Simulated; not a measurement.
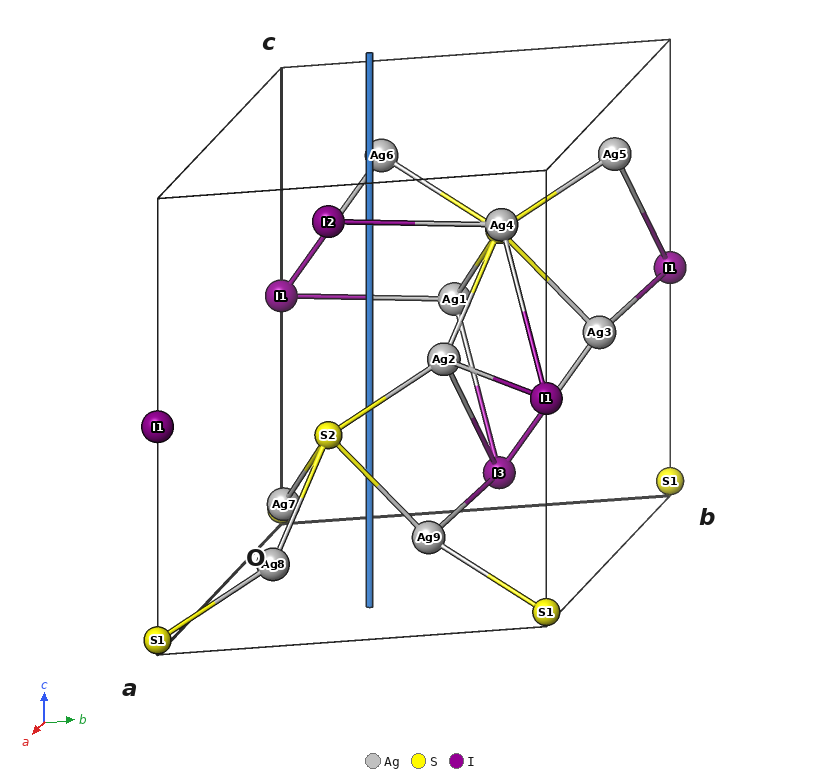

The coloured rod is the axis of a symmetry operation of the crystal. Crystal: Ag3SI, a calculation's input that goes back to an entry of the Crystallography Open Database (an earlier step may have relaxed or displaced it). All values are computed from the atomic coordinates in the standard setting (tolerance 0.002 Å).

a = 6.883 Å, b = 6.883 Å, c = 8.430 Å, α = 90.00°, β = 90.00°, γ = 120.00°.

| atom | x | y | z |
| --- | --- | --- | --- |
| Ag1 | 0.0510 | 0.4615 | 0.4790 |
| Ag2 | 0.5385 | 0.5895 | 0.4790 |
| Ag3 | 0.4105 | 0.9490 | 0.4790 |
| S1 | 0.0000 | 0.0000 | 0.0319 |
| I1 | 0.0000 | 0.0000 | 0.5000 |
| Ag4 | 0.7177 | 0.7948 | 0.8123 |
| Ag5 | 0.2052 | 0.9228 | 0.8123 |
| Ag6 | 0.0772 | 0.2823 | 0.8123 |
| S2 | 0.6667 | 0.3333 | 0.3652 |
| I2 | 0.6667 | 0.3333 | 0.8333 |
| Ag7 | 0.3843 | 0.1282 | 0.1457 |
| Ag8 | 0.8718 | 0.2562 | 0.1457 |
| Ag9 | 0.7438 | 0.6157 | 0.1457 |
| S3 | 0.3333 | 0.6667 | 0.6986 |
| I3 | 0.3333 | 0.6667 | 0.1667 |

Take the operation x, y, z → −y+2/3, x−y+1/3, z+1/3.

What kind of operation is it, and where does it lie?

Answer. It is a 3₁ screw rotation with translation (0, 0, 1/3), about the line along [0 0 1] through (1/3, 1/3, 1/2).

Onto which atom does it carry each atom (up to whole multiples of a, b and c)?

Answer. Ag1 → Ag5, Ag2 → Ag6, Ag3 → Ag4, S1 → S2, I1 → I2, Ag4 → Ag8, Ag5 → Ag9, Ag6 → Ag7, S2 → S3, I2 → I3, Ag7 → Ag2, Ag8 → Ag3, Ag9 → Ag1, S3 → S1, I3 → I1.

Timing: the PBEsol single point behind this (5 atoms in its input) was stopped at its time limit after 39 s of wall time on one thread (processor not recorded). The program was a development build.
